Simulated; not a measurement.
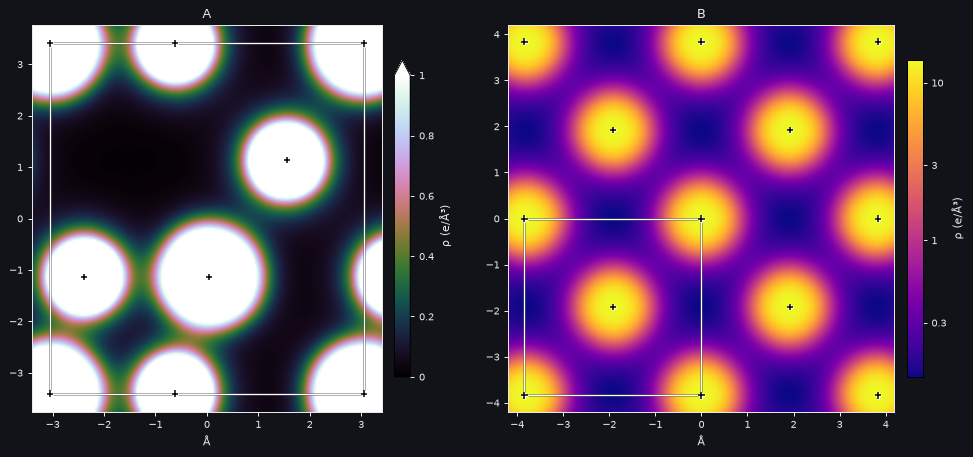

The valence electron density of 2 systems, each on a plane through atoms (crosses mark nuclei in the plane).

Theory: Kohn-Sham DFT of a periodic cell, PBE, built-in PAW.

System 1: La2O3, the (110) plane of the conventional cell. Space group P-3m1; a cell that goes back to a database of computed crystals (as listed there, or changed since), not necessarily the ambient phase.

```cif
data_structure
_symmetry_space_group_name_H-M 'P 1'
_symmetry_Int_Tables_number 1
_cell_length_a 3.9308
_cell_length_b 3.9308
_cell_length_c 6.1120
_cell_angle_alpha 90.000
_cell_angle_beta 90.000
_cell_angle_gamma 120.000
_cell_volume 81.78
loop_
_atom_site_label
_atom_site_type_symbol
_atom_site_fract_x
_atom_site_fract_y
_atom_site_fract_z
_atom_site_occupancy
La1 La 0.33333 0.66667 0.24624 1
La2 La 0.66667 0.33333 0.75376 1
O1 O 0.00000 0.00000 0.00000 1
O2 O 0.33333 0.66667 0.64589 1
O3 O 0.66667 0.33333 0.35411 1
```

System 2: Pd, the (100) plane of the conventional cell. Space group Fm-3m; computed pressure about 16 GPa in this cell.

```yaml
crystal:
  lattice:
    - [3.84039, 0.00000, 0.00000]
    - [0.00000, 3.84039, 0.00000]
    - [0.00000, 0.00000, 3.84039]
  atoms:
    - { symbol: Pd, position: [0.00000, 0.00000, 0.00000] }
    - { symbol: Pd, position: [0.50000, 0.50000, 0.00000] }
    - { symbol: Pd, position: [0.50000, 0.00000, 0.50000] }
    - { symbol: Pd, position: [0.00000, 0.50000, 0.50000] }
```

Which map belongs to which system?

Panel A is system 1, La2O3: the plane holds La and O. La–O (2.36 Å): ρ at the midpoint is about 0.51 e/Å³. Panel B is system 2, Pd: the plane holds Pd. Pd–Pd (2.72 Å): the density is about 0.32 e/Å³ at the midpoint.

Wall-clock times: PBE single point, 0.87 s on 2 threads of AMD EPYC 7R13 (Zen 3); PBE band structure (5 atoms), 7.3 s on 2 threads of Arm Neoverse V2. Launch command: `dft run input.yaml --threads 2 --pin off --max-ram 5632MiB --backend cpu --events-out ev --progress --plain --runs-dir out`. The times give a sense of scale, and aren't a controlled comparison. The hosts were shared, and the program was a development build.
